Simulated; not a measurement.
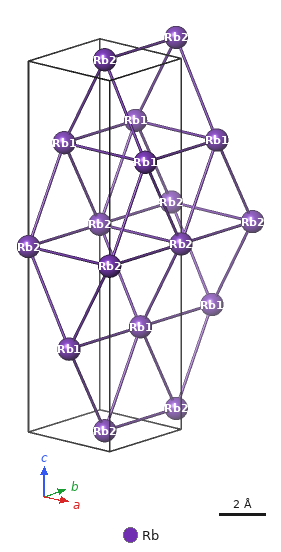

Reference structure: a symmetric starting cell of Rb. The picture is a ball-and-stick view of the conventional cell (2 times the calculation's cell), repeated 1 × 2 × 1 with one cell outlined, seen from a free direction. Lengths and directions refer to the drawn axes.

All numbers below come from DFT r2SCAN, scalar-relativistic, plane waves, PAW. (plane-wave cutoff 500 eV; k-point mesh 12 × 12 × 12; occupations gaussian; smearing width 0.1 eV; no spin polarisation)

The variant: The cell is strained by −3.4 % along c and −1.9 % across it (volume −7.1 %), the atoms keeping their fractional coordinates. No relaxation follows. The starting cell wasn't computed here and needn't be at equilibrium, so the pressure needn't be due to the change alone.

Input file:
```yaml
crystal:
  lattice:
    - [-2.3336444887, 2.3336444887, 8.1995449339]
    - [2.3336444887, -2.3336444887, 8.1995449339]
    - [2.3336444887, 2.3336444887, -8.1995449339]
  atoms:
    - { symbol: Rb, position: [0.25, 0.75, 0.5] }
    - { symbol: Rb, position: [0.5, 0.5, 0.0] }
basis:
  ecutwfc: 500
kpoints:
  mp_grid: { grid: [12, 12, 12] }
hamiltonian:
  xc: r2scan
scf:
  occupations: { method: gaussian, width: 0.1 }
output:
  forces: true
  stress: true
  eigenvalues: true
  populations: true
```

Launched with:
```bash
dft run input.yaml --threads 1 --pin off --max-ram 1331MiB --backend cpu --events-out ev --progress --plain --runs-dir out
```

**Predict the response.**

The pressure is 0.2 GPa (not all of it need come from the change, since the unchanged cell can be under pressure at this level too). The principal stresses (compression positive) are 0.4 GPa along c and 0.1 GPa across it. All forces vanish by symmetry. Some distances before and after: Rb–Rb 4.866 → 4.717 Å, Rb–Rb 4.758 → 4.667 Å. The space group stays I4_1/amd (No. 141).

Drawn alike, the variant:

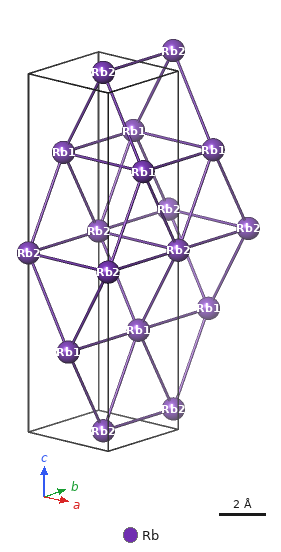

Cost: the r2SCAN single point behind this (2 atoms in its input) needed 38 s of wall time on one thread (processor not recorded). The program was a development build.
